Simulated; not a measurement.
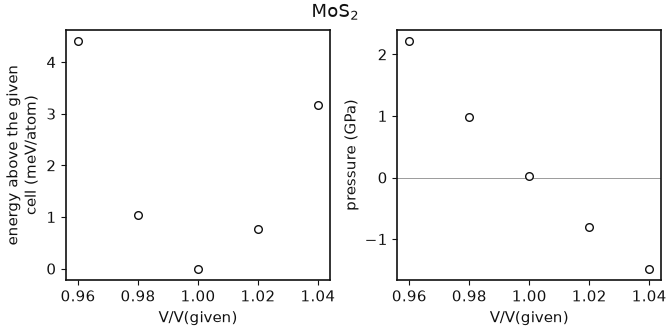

Figure. Energy above the given cell and pressure against V/V(given) for MoS₂, space group R-3m (No. 166).

V(given) is 17.12 Å³/atom.

The energy above the given cell is 4.40 meV/atom at V/V(given) 0.96 and 3.17 meV/atom at 1.04; the lowest computed point is at V/V(given) 1.00 (0.00 meV/atom). The pressure falls from 2.21 GPa at V/V(given) 0.96 to −1.48 GPa at 1.04, and changes sign near 1.00. The bulk modulus is 43.8 GPa. The gap on the k mesh is 0 eV.

Calculation: plane-wave density functional theory, PAW datasets, Gaussian smearing 0.05 eV: equation of state, the given zero-pressure cell scaled in volume with shape and atoms relaxed. Level: PBE with D3(BJ)-ATM, collinear spin. The state reached is without moments.

- exact exchange fraction: 0
- fraction rule: fixed
- exchange screening: 0 1/Å
- wave cutoff: 420 eV
- k mesh: 8×8×8

Structure:
```yaml
crystal:
  lattice:
    - [1.57464, 0.90912, 5.98130]
    - [-1.57464, 0.90912, 5.98130]
    - [0.00000, -1.81823, 5.98130]
  atoms:
    - { symbol: Mo, position: [0.00000, 0.00000, 0.00000] }
    - { symbol: S, position: [0.75557, 0.75557, 0.75557] }
    - { symbol: S, position: [0.24443, 0.24443, 0.24443] }
```

Note: in some of the runs the starting moments died away.

Cost: 5 of the runs behind this (inputs of 3 atoms) took 7.2 to 8 s of wall time each (median 7.4 s), on 4 threads of Arm Neoverse V2. Launch command: `dft run input.yaml --threads 4 --pin off --max-ram 8192MiB --backend cpu --events-out ev --progress --plain --runs-dir out`. The hosts were shared, so the times are rough. The program was a development build.
